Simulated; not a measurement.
## Run report: Mg₂Si, single-point calculation (part 1 of 2)

System: Mg₂Si (slab, 24 atoms in the cell).
Method: DFT PBE+D3(BJ), scalar-relativistic, plane waves, PAW, no spin polarisation.

The structure derives from an entry of the Crystallography Open Database. It belongs to a series of runs on one base structure; here: the slab at its places in the relaxed adsorbed structure. Figures and captions count atoms from 1; the log counts them from 0 in places.

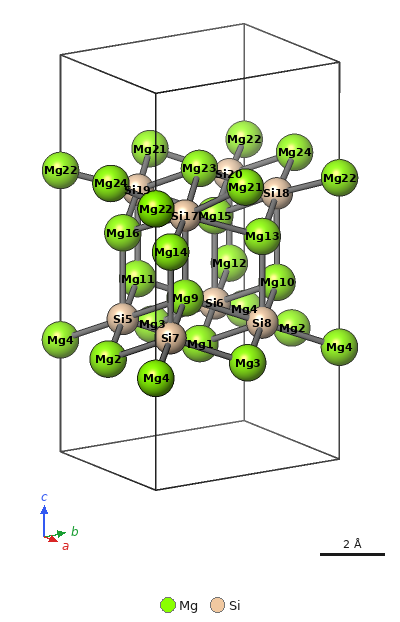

Figure 1. The structure (ball-and-stick view of the cell of the calculation, with the vacuum cut short, seen slightly off an axis; atoms are numbered from 1 in the order of the input). Near neighbours in the crystal (not all of them lie inside the picture): Mg has 3 Si at 2.68 to 2.76 Å; Si has 7 Mg at 2.60 to 2.81 Å; Mg has 4 Si at 2.60 to 2.81 Å.

### The input
```yaml
crystal:
  lattice:
    - [8.8723031321, 0.0, 0.0]
    - [-4.4361515661, 7.6836399025, 0.0]
    - [0.0, 0.0, 27.1331538793]
  atoms:
    - { symbol: Mg, position: [0.5, 0.5, 0.2948422448] }
    - { symbol: Mg, position: [0.5, 0.0, 0.2948422448] }
    - { symbol: Mg, position: [0.0, 0.5, 0.2948422448] }
    - { symbol: Mg, position: [0.0, 0.0, 0.2948422448] }
    - { symbol: Si, position: [0.3333333333, 0.1666666667, 0.3282156467] }
    - { symbol: Si, position: [0.3333333333, 0.6666666667, 0.3282156467] }
    - { symbol: Si, position: [0.8333333333, 0.1666666667, 0.3282156467] }
    - { symbol: Si, position: [0.8333333333, 0.6666666667, 0.3282156467] }
    - { symbol: Mg, position: [0.6666666667, 0.3333333333, 0.3615890485] }
    - { symbol: Mg, position: [0.6666666667, 0.8333333333, 0.3615890485] }
    - { symbol: Mg, position: [0.1666666667, 0.3333333333, 0.3615890485] }
    - { symbol: Mg, position: [0.1666666667, 0.8333333333, 0.3615890485] }
    - { symbol: Mg, position: [0.8333708734, 0.6662652295, 0.4284973891] }
    - { symbol: Mg, position: [0.8333804232, 0.1672359471, 0.4284853026] }
    - { symbol: Mg, position: [0.3339673952, 0.6669716584, 0.4304852476] }
    - { symbol: Mg, position: [0.3336722374, 0.166663538, 0.428479172] }
    - { symbol: Si, position: [0.6666011677, 0.3333375458, 0.4574648966] }
    - { symbol: Si, position: [0.6654461229, 0.832800084, 0.4651253098] }
    - { symbol: Si, position: [0.1678861645, 0.3353048376, 0.4650889248] }
    - { symbol: Si, position: [0.1677598827, 0.8323253788, 0.465127244] }
    - { symbol: Mg, position: [-0.0119643764, 0.4938854485, 0.4992184021] }
    - { symbol: Mg, position: [0.0006136074, 0.0002605318, 0.4922656358] }
    - { symbol: Mg, position: [0.5060746958, 0.494222548, 0.4993255046] }
    - { symbol: Mg, position: [0.5059619848, 0.0119774834, 0.4992972849] }
basis:
  ecutwfc: 420
kpoints:
  mp_grid: { grid: [2, 2, 1] }
hamiltonian:
  xc: pbe
  dispersion: d3bj
scf:
  occupations: { method: gaussian, width: 0.05 }
output:
  forces: true
  eigenvalues: true
  write_density: true
  volumetric_format: npy
efield:
  axis: 3
  dipole_correction: true
  ramp_width: 0.04
```

Machine: 4 threads of AMD EPYC (Zen 5), 16 GiB of memory available, shared host.

Run as:
```bash
dft run input.yaml --threads 4 --pin off --max-ram 12288MiB --backend cpu --events-out ev --progress --plain --runs-dir out
```

### Output
```
Engine: dft, x86_64-unknown-linux-gnu
Pseudopotentials: kind: paw
Pseudopotential: Mg, paw, valence charge 10, recommended cutoff 420 eV (normal), Mg.paw
Pseudopotential: Si, paw, valence charge 4, recommended cutoff 420 eV (normal), Si.paw
Functional definition: PBE
  parameter kappa = 0.804
  parameter beta = 0.06672455060314922
  exchange = pbe_x(kappa = kappa, mu = beta*pi^2/3)
  correlation = pbe_c(beta = beta)
Crystal: 24 atoms, lattice volume = 1849.710 Å³
Basis set: ecut = 420 eV, 36061 PW (Γ), exchange–correlation on 120×120×384 points (8 copies of the dense FFT grid, shifted against one another)
Bands: 120, of which v1, the nominal top of the filled ones, is band 96 counted from 1 (95 counted from 0)
Symmetry: 1 space group operations
Space group: P1 (ITA 1), of the structure as read, at distance tolerance 1.2e-4 Å
k-points: 4
Non-local potential: Mg, projectors of the file, l = 0: 3, l = 1: 2, l = 2: 1
Non-local potential: Si, projectors of the file, l = 0: 2, l = 1: 2, l = 2: 2
PAW form: soft (Blöchl's): semilocal exchange-correlation on the pseudo side does not see the compensation charge
PAW one-centre angular grid: Mg, 110 points (default); XC on 64 Gauss nodes
PAW one-centre angular grid: Si, 110 points (default); XC on 64 Gauss nodes
Initial density: superposition of atomic densities (neutral atoms: chi_scale 0, normalization atom), corrected by the library's trained network
Initial wavefunctions: pseudopotential atomic-orbital guess
Functional: x = pbe(κ = 0.804, μ = 0.2195149727645171), c = pbe(β = 0.06672455060314922)
SCF iter   1: F=—  HF=-35869.744294 eV  |F-HF|=—  |Δ(HF+E_count)|=         —  Δρ=1.34e-3  dr2=7.82e-2  ethr=1.77e-3  p=-0.013 e·Å  D=-1.25e-3 V/Å  ΔV_dip=0.03 eV  dr2_dipole=1.01e-4  V_vac-E_F(+/−)=2.46/2.43 eV  ⟨swp⟩=10.0  Hψ=2277  notcnv=0  defer=5
efield: sawtooth ramp at fractional position 0.8771 (placed from the atoms, in the widest stretch of the axis that holds none; the zero of the levels goes with the place), width 0.0400; the density the first Hamiltonian is built on has a dipole p = -0.013 e·Å; the dipole correction subtracts the counter field D = -1.25e-3 V/Å, which shifts the + side's vacuum level by +0.03 eV against the − side's; the planar-averaged density in the ramp window peaks in size at 7.0e-7 e/Å³
preconditioner: auto → Resta (q_TF=auto, 1.870 Å⁻¹)  ε∞=2.5  [insulator: Δε(μ)=0.616 eV  Ē_g=5.706 eV  σ=0.050 eV  W_gap=1.00  n_scr=214 (ndim 8)  ℏωp=6.9 eV  f_vac=0.657  D(μ)=0.00/eV (n_scr^D=0)  ε∞_Penn≈2.5  vacuum switching on, ρ_ref=2.4e-3 e/Å³]
SCF iter   2: F=—  HF=-35869.740881 eV  |F-HF|=—  |Δ(HF+E_count)|=   3.41e-3  Δρ=6.77e-4  dr2=2.09e-2  ethr=4.07e-5  p=-0.003 e·Å  D=-2.55e-4 V/Å  ΔV_dip=0.01 eV  dr2_dipole=8.07e-5  V_vac-E_F(+/−)=2.49/2.49 eV  ⟨swp⟩=2.2  Hψ=724  notcnv=0  defer=56
SCF iter   3: F=—  HF=-35869.743241 eV  |F-HF|=—  |Δ(HF+E_count)|=   2.36e-3  Δρ=2.39e-4  dr2=1.41e-2  ethr=1.09e-5  p=-0.024 e·Å  D=-2.38e-3 V/Å  ΔV_dip=0.06 eV  dr2_dipole=3.21e-3  V_vac-E_F(+/−)=2.52/2.45 eV  ⟨swp⟩=2.0  Hψ=592  notcnv=0  defer=56
SCF iter   4: F=—  HF=-35869.742420 eV  |F-HF|=—  |Δ(HF+E_count)|=   8.21e-4  Δρ=1.40e-4  dr2=5.57e-3  ethr=7.33e-6  p=0.013 e·Å  D=1.30e-3 V/Å  ΔV_dip=-0.04 eV  dr2_dipole=2.08e-3  V_vac-E_F(+/−)=2.49/2.52 eV  ⟨swp⟩=2.0  Hψ=515  notcnv=0  defer=56
SCF iter   5: F=—  HF=-35869.742129 eV  |F-HF|=—  |Δ(HF+E_count)|=   2.91e-4  Δρ=7.93e-5  dr2=6.95e-4  ethr=2.90e-6  p=-0.004 e·Å  D=-3.92e-4 V/Å  ΔV_dip=0.01 eV  dr2_dipole=6.22e-6  V_vac-E_F(+/−)=2.51/2.50 eV  ⟨swp⟩=2.0  Hψ=480  notcnv=0  defer=56
SCF iter   6: F=—  HF=-35869.742148 eV  |F-HF|=—  |Δ(HF+E_count)|=   1.91e-5  Δρ=3.68e-5  dr2=7.29e-5  ethr=3.62e-7  p=-0.003 e·Å  D=-3.00e-4 V/Å  ΔV_dip=0.01 eV  dr2_dipole=1.07e-9  V_vac-E_F(+/−)=2.51/2.50 eV  ⟨swp⟩=2.0  Hψ=497  notcnv=0  defer=56
SCF iter   7: F=—  HF=-35869.742527 eV  |F-HF|=—  |Δ(HF+E_count)|=   3.79e-4  Δρ=1.17e-5  dr2=1.21e-5  ethr=3.80e-8  p=-0.003 e·Å  D=-2.92e-4 V/Å  ΔV_dip=0.01 eV  dr2_dipole=6.96e-8  V_vac-E_F(+/−)=2.51/2.50 eV  ⟨swp⟩=2.0  Hψ=600  notcnv=0  defer=56
SCF iter   8: F=—  HF=-35869.742532 eV  |F-HF|=—  |Δ(HF+E_count)|=   5.38e-6  Δρ=3.97e-6  dr2=6.15e-7  ethr=6.28e-9  p=-0.003 e·Å  D=-2.83e-4 V/Å  ΔV_dip=0.01 eV  dr2_dipole=9.58e-9  V_vac-E_F(+/−)=2.51/2.50 eV  ⟨swp⟩=2.0  Hψ=520  notcnv=0  defer=56
SCF iter   9: F=-35869.742533 eV  HF=-35869.742533 eV  |F-HF|=5.00e-8  |Δ(HF+E_count)|=   8.65e-7  Δρ=1.30e-6  dr2=8.39e-8  ethr=5.21e-11  p=-0.003 e·Å  D=-2.77e-4 V/Å  ΔV_dip=0.01 eV  dr2_dipole=3.90e-10  V_vac-E_F(+/−)=2.51/2.50 eV  ⟨swp⟩=46.5  Hψ=3161  notcnv=0
SCF 1 converged in 9 iterations: F = -35869.742533 eV  dr2 = 8.39e-8
  greatest PAW one-centre occupation: 1.000 electrons in one spin orbital (limit 2), on the Mg atom at site 8 (counted from 0), in its partial waves of l = 0
SCF converged after 9 iterations
Free energy (F): -35869.742533 eV
Harris-Foulkes:  -35869.742533 eV  (|F-HF|=5.00e-8)
Internal energy: -35869.742533 eV  (E = F + TS)
E sigma→0 (E₀):  -35869.742533 eV
Fermi energy:    -0.063311 eV
Dipole field:    D = -0.000286 V/Å  (p = -0.002923 e·Å, saw-weighted, corrected)
Work function:   Φ+ = 2.5055 eV   Φ− = 2.4977 eV
Levels:          The Fermi level and band energies are counted from a zero that moves with the ramp; work functions are not
--- Per-component energies (eV) ---
  E_band       = -6852.204812
  E_kinetic    = 1515.919320
  E_local      = -147940.981747  (includes V_loc(G=0)·N_el)
  E_nonlocal   = 1736.352249
  E_hartree    = 69632.870920
  E_xc         = -893.523348
  E_vxc        = -956.843602  (∫ρ·V_xc dr)
  E_paw        = -8782.585454  (= ΣΔE_a)
  E_vpaw       = -472.346784  (= ΣTr[D̂ρ^β])
  E_aug_tail   = 0.000025  (compensation charges beyond the density's cutoff)
  E_efield     = 0.000000  (sawtooth field / dipole correction)
  E_vefield    = -0.002014  (∫n·V_field dr)
  E_ewald      = 48867.323726
  E_disp       = -5.118226  (pairwise vdW)
  E_smearing   = -0.000000  (= −TS)
  E_closure    = 0.000000  (closes the sum)
  Σ components = -35869.742533   (vs F -35869.742533, Δ=0.00e0)
--- Forces (eV/Å), atoms counted from 1 ---
  atom   1  Mg    -0.02058927     0.01186066     0.52574409
  atom   2  Mg    -0.00031999    -0.02368068     0.52532990
  atom   3  Mg     0.01988825     0.01150510     0.52521373
  atom   4  Mg     0.00034817     0.00001849     0.51647430
  atom   5  Si    -0.01913205    -0.01177632    -0.50100820
  atom   6  Si     0.00133513     0.00081956    -0.43694096
  atom   7  Si     0.01964770    -0.00995571    -0.50036123
  atom   8  Si     0.00113295     0.02231841    -0.49970307
  atom   9  Mg    -0.00144612     0.00010557    -0.39389783
  atom  10  Mg    -0.03481512    -0.01959553     0.12390123
  atom  11  Mg     0.00209865     0.04660009     0.12211692
  atom  12  Mg     0.04114255    -0.02384655     0.12170051
  atom  13  Mg    -0.00639652     0.12806238     0.12984495
  atom  14  Mg     0.11103484    -0.07214019     0.13141751
  atom  15  Mg    -0.00539180    -0.00432706     0.10394470
  atom  16  Mg    -0.10624123    -0.05587028     0.12761712
  atom  17  Si    -0.00068431     0.00068200     1.03747761
  atom  18  Si    -0.03409797    -0.01987997     0.29059010
  atom  19  Si    -0.00329898     0.03533383     0.28927181
  atom  20  Si     0.02881413    -0.01787464     0.28698211
  atom  21  Mg     0.21757398     0.12606792    -0.74942334
  atom  22  Mg    -0.00834134    -0.00283794    -0.26352407
  atom  23  Mg    -0.21026239     0.12561890    -0.75817619
  atom  24  Mg     0.00799869    -0.24720817    -0.75450243
  max |Σ_I F_I| component: 8.93e-5 eV/Å
--- Band table (eV) ---
```

Time and hardware: the PBE+D3(BJ) single point behind this (24 atoms in its input) took 6.5 s of wall time on 4 threads of AMD EPYC 9R45 (Zen 5). The machine was shared, so the time is rough. The program was a development build.
